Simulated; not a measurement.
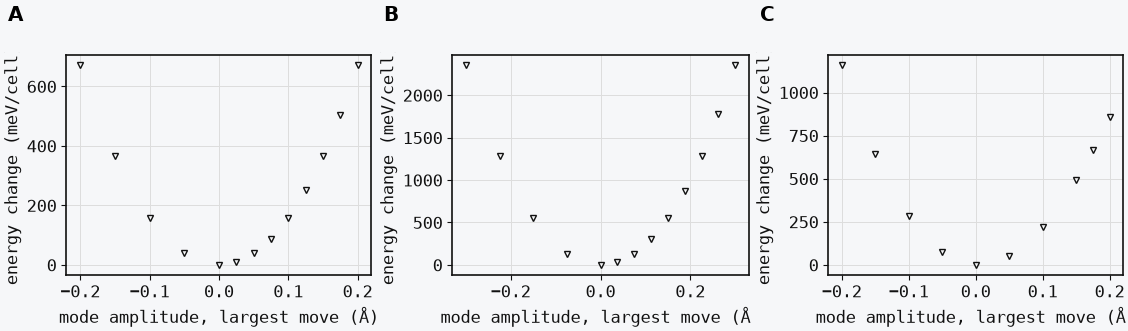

Each panel shows the energy change against mode amplitude for one of these solids: Au, Fm-3m (No. 225), 17.1 Å³/atom; TaO₂, P4_2/mnm (No. 136), 11.6 Å³/atom; W₂N, P-3m1 (No. 164), 13.2 Å³/atom.

Calculation: a normal mode of the cell frozen into a crystal at growing amplitude, by plane-wave density functional theory with PAW datasets, free energies less that of the undisturbed cell, pressure positive in compression; scalar-relativistic. Level: PBEsol, no spin polarisation.

> Match the panels to the solids.

A is Au (energy change from 0.0 meV/cell to 670.8 meV/cell); B is TaO₂ (energy change from 0.0 meV/cell to 2352.3 meV/cell); C is W₂N (energy change from 0.0 meV/cell to 1157.5 meV/cell).

For Au, limits of the calculation: reference crystal is not relaxed.

For W₂N, limits of the calculation: no spin polarisation, a magnetic state may lie lower.

Cost: 28 of the runs behind this (PBEsol single point; inputs of 2 to 9 atoms) needed 1.6 to 34 s of wall time each (median 7.7 s), on 2 threads of AMD EPYC 9R45 (Zen 5) or Intel Xeon Platinum 8375C (Ice Lake). The hosts were shared, so the times are rough. The program was a development build.
